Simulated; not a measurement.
Cell and atoms:

```xyz
6
Lattice="2.4703 0.0000 0.0000 -1.2351 2.1393 0.0000 0.0000 0.0000 9.6859" Properties=species:S:1:pos:R:3 pbc="T T T"
B     0.0000    0.0000    0.0319
N     0.0000    1.4262    3.2055
B     1.2351    0.7131    3.2605
N     0.0000    0.0000    6.4341
B     0.0000    1.4262    6.4892
N     1.2351    0.7131    9.6627
```

Work out the structure from the coordinates.

Answer. Formula: BN. The atoms follow space group R3m (No. 160); the Bravais lattice is rhombohedral (trigonal R). With Z = 3, the cell contains 3 B, 3 N. The polyhedra are BN3 triangles; they share corners. Each B has three N in a trigonal planar arrangement at 1.43 Å. Around each N lie three B in a trigonal planar arrangement at 1.43 Å. The contacts within bonding distance build BN layers parallel to (001).

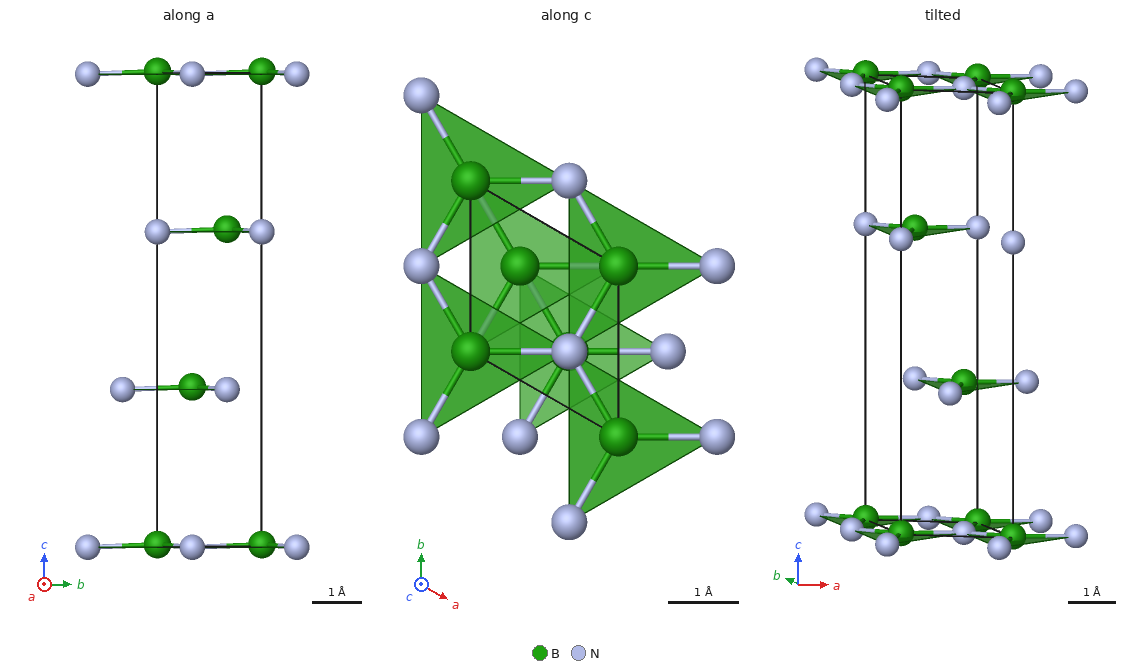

The figure gives a polyhedral picture of the atoms, viewed along the a axis, along the c axis and slightly off an axis. The frame is the conventional unit cell; atoms at its boundary are shown with their periodic copies. Some atoms of the next cells are drawn as well.

The structure was taken from a structure listed in the Materials Project. The cell was then strained or its atoms displaced on purpose. The program was used for an electronic-structure calculation on it.

At this level of theory the cell isn't at rest (compressed, at 14 GPa and forces up to 0.7 eV/Å), so its distances can differ from those at equilibrium, the more so the softer the solid.

The PBE single point behind this (2 atoms in its input) needed 10 s on one thread (processor not recorded). Command: `dft run input.yaml --threads 1 --pin off --max-ram 1331MiB --backend cpu --events-out ev --progress --plain --runs-dir out`. The program was a development build.
